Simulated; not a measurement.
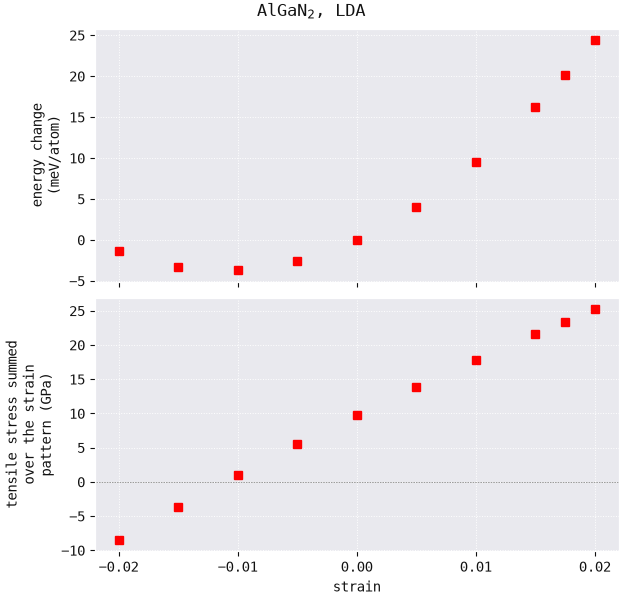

The picture above shows the energy change and tensile stress summed over the strain pattern against strain for AlGaN₂, space group P-4m2 (No. 115).

The given structure:
```xyz
4
Lattice="3.1409 0.0000 0.0000 0.0000 3.1409 0.0000 0.0000 0.0000 4.4238" Properties=species:S:1:pos:R:3 pbc="T T T"
Al    1.5704    1.5704    2.2119
Ga    0.0000    0.0000    0.0000
N     1.5704    0.0000    3.2660
N     0.0000    1.5704    1.1579
```

Calculation: homogeneous strain of a crystal along one Voigt pattern with engineering shear, fractional coordinates fixed, by plane-wave density functional theory with PAW datasets, free energies less that of the undisturbed cell; scalar-relativistic. Level: LDA, no spin polarisation.

- wave cutoff: 420 eV
- k mesh: 8×8×6
- occupations: Gaussian
- smearing width: 0.05 eV
- k shift: (0, 0, 0) (mesh steps)
- start: as given
- strain pattern: (1, 1, 0, 0, 0, 0) (xx yy zz yz xz xy with engineering shear)

Question: Does the undistorted structure sit at the bottom of the curve?

Answer: No: the energy falls towards negative values, so the start isn't a stationary minimum along this path.

Question: Where does the curve of the energy change have its lowest point?

Answer: The lowest computed point is at strain −0.0100 (−3.73 meV/atom).

Keep in mind: reference crystal is not relaxed.

The computed values:

```json
{"strain": "-0.0200", "energy change (meV/atom)": "-1.29", "tensile stress summed over the strain pattern (GPa)": "-8.5"}
{"strain": "-0.0150", "energy change (meV/atom)": "-3.32", "tensile stress summed over the strain pattern (GPa)": "-3.6"}
{"strain": "-0.0100", "energy change (meV/atom)": "-3.73", "tensile stress summed over the strain pattern (GPa)": "1.1"}
{"strain": "-0.0050", "energy change (meV/atom)": "-2.62", "tensile stress summed over the strain pattern (GPa)": "5.5"}
{"strain": "0.0000", "energy change (meV/atom)": "0.00", "tensile stress summed over the strain pattern (GPa)": "9.8"}
{"strain": "0.0050", "energy change (meV/atom)": "4.03", "tensile stress summed over the strain pattern (GPa)": "13.9"}
{"strain": "0.0100", "energy change (meV/atom)": "9.49", "tensile stress summed over the strain pattern (GPa)": "17.8"}
{"strain": "0.0150", "energy change (meV/atom)": "16.29", "tensile stress summed over the strain pattern (GPa)": "21.6"}
{"strain": "0.0175", "energy change (meV/atom)": "20.17", "tensile stress summed over the strain pattern (GPa)": "23.4"}
{"strain": "0.0200", "energy change (meV/atom)": "24.41", "tensile stress summed over the strain pattern (GPa)": "25.2"}
```

Run times: 10 of the runs behind this (LDA single point; inputs of 4 atoms) needed 11 to 18 s of wall time each (median 15 s), on one thread of Intel Xeon at 2.5 GHz (Skylake/Cascade Lake). Launch command: `dft run input.yaml --threads 1 --pin off --max-ram 2560MiB --backend cpu --events-out ev --progress --plain --runs-dir out`. The hosts were shared with other jobs. The program was a development build.
